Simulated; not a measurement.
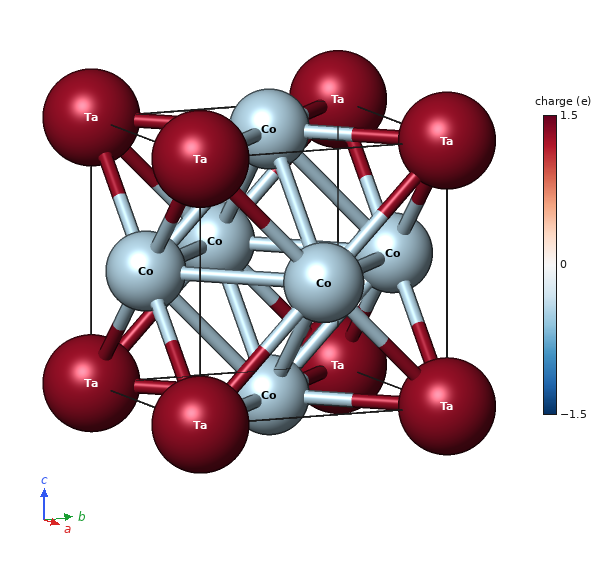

This ball-and-stick model is shown slightly off an axis. The simulation cell is outlined; an atom on or near a face, edge or corner is repeated at each equivalent position. The atoms of this TaCo₃ cell are coloured by their Bader charge.

Computational set-up: unnamed code, DFT r2SCAN, scalar-relativistic, plane waves, PAW, plane-wave cutoff 500 eV, 12×12×12 k-points, Gaussian smearing of 0.1 eV, no spin polarisation (a spin-restricted run, not always the ground state).

**Who donates electrons here and who accepts them?**

Most positive: Ta; most negative: Co. Charges: about Ta +1.3 e; Co -0.4 e.

It goes back to a structure as deposited in the Crystallography Open Database. Earlier steps of the study may have refined or changed the cell and positions. It was the input of a calculation with the program.

At this level of theory the cell isn't at rest (stretched, at -7 GPa), so its distances can differ from those at equilibrium, the more so the softer the solid.

The r2SCAN single point behind this (4 atoms in its input) needed 81 s on one thread of Arm Neoverse V2, with a peak memory of 0.51 GiB. Command: `dft run input.yaml --threads 1 --pin off --max-ram 2560MiB --backend cpu --events-out ev --progress --plain --runs-dir out`. The host was shared with other jobs. The program was a development build.
